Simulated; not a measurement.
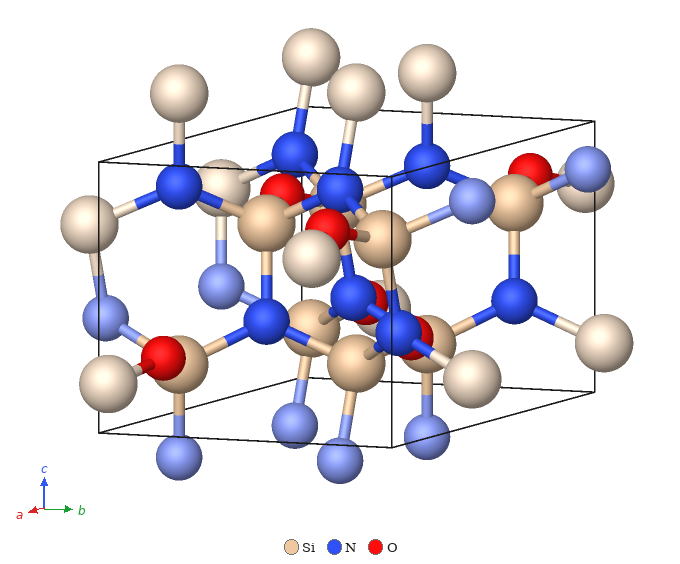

The crystal in a ball-and-stick representation, seen slightly off an axis. The wireframe shows the conventional unit cell. Atoms just outside the outline that bond to atoms inside are added, in fainter colours.

Si2N2O, space group Cmc2_1 (No. 36), a = 8.96 Å, b = 5.55 Å, c = 4.75 Å, α = 90.00°, β = 90.00°, γ = 90.00°.

Run with an electronic-structure code, DFT PBE, scalar-relativistic, plane waves, PAW and these settings: a cutoff energy of 420 eV, k-points about 0.22 Å⁻¹ apart, Gaussian smearing of 0.02 eV, no spin polarisation.

Predict the gap.

An insulator at this level, with a gap of 5.14 eV on the k-mesh (the true edges may lie between mesh points, so the gap can be somewhat smaller).

Provenance: a structure as deposited in the Crystallography Open Database. Later steps of the study changed the cell or its atoms. The atoms were relaxed in a fixed cell with DFT PBE, scalar-relativistic, plane waves, PAW.

Time and hardware: the PBE relaxation behind this (10 atoms in its input) needed 87 s of wall time on 2 threads of Intel Xeon at 2.5 GHz (Skylake/Cascade Lake), with a peak memory of 0.5 GiB. The host was shared with other jobs. The program was a development build.
